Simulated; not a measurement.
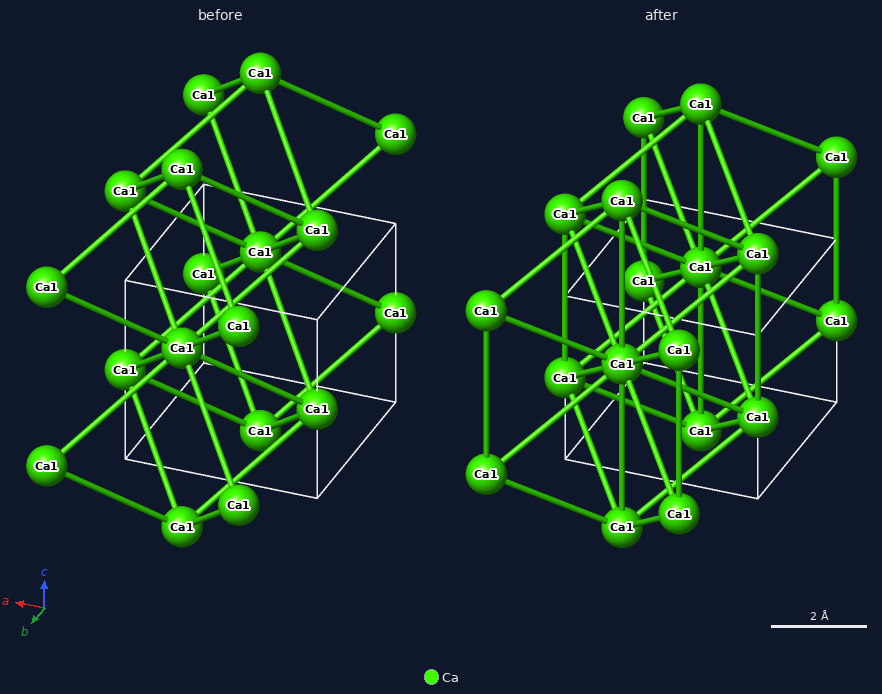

Left: a symmetric starting cell of Ca. Right: the same structure after one change, at the same scale. A ball-and-stick model of the conventional cell (2 times the calculation's cell), repeated 1 × 2 × 2 with one cell outlined, seen from a free direction. Lengths and directions refer to the drawn axes.

Computed with DFT PBE, scalar-relativistic, plane waves, PAW. Settings: plane-wave cutoff 420 eV; k-point mesh 14 × 14 × 14; occupations gaussian; smearing width 0.1 eV; no spin polarisation.

What was changed?

The cell is strained by −8.6 % along c and +0.4 % across it (volume −7.7 %), the atoms keeping their fractional coordinates. No relaxation follows. The starting cell wasn't computed here and needn't be at equilibrium, so the pressure needn't be due to the change alone.

How do the computed properties respond?

Some distances before and after: Ca–Ca 4.392 → 4.016 Å, Ca–Ca 3.814 → 3.721 Å. The space group stays I4/mmm (No. 139). The pressure is 1.3 GPa (not all of it need come from the change, since the unchanged cell can be under pressure at this level too). The principal stresses (compression positive) are 1.5 GPa along c and 1.2 GPa across it. All forces vanish by symmetry.

Cost: the PBE single point behind this took 4 s (wall time) on one thread (processor not recorded). The program was a development build.
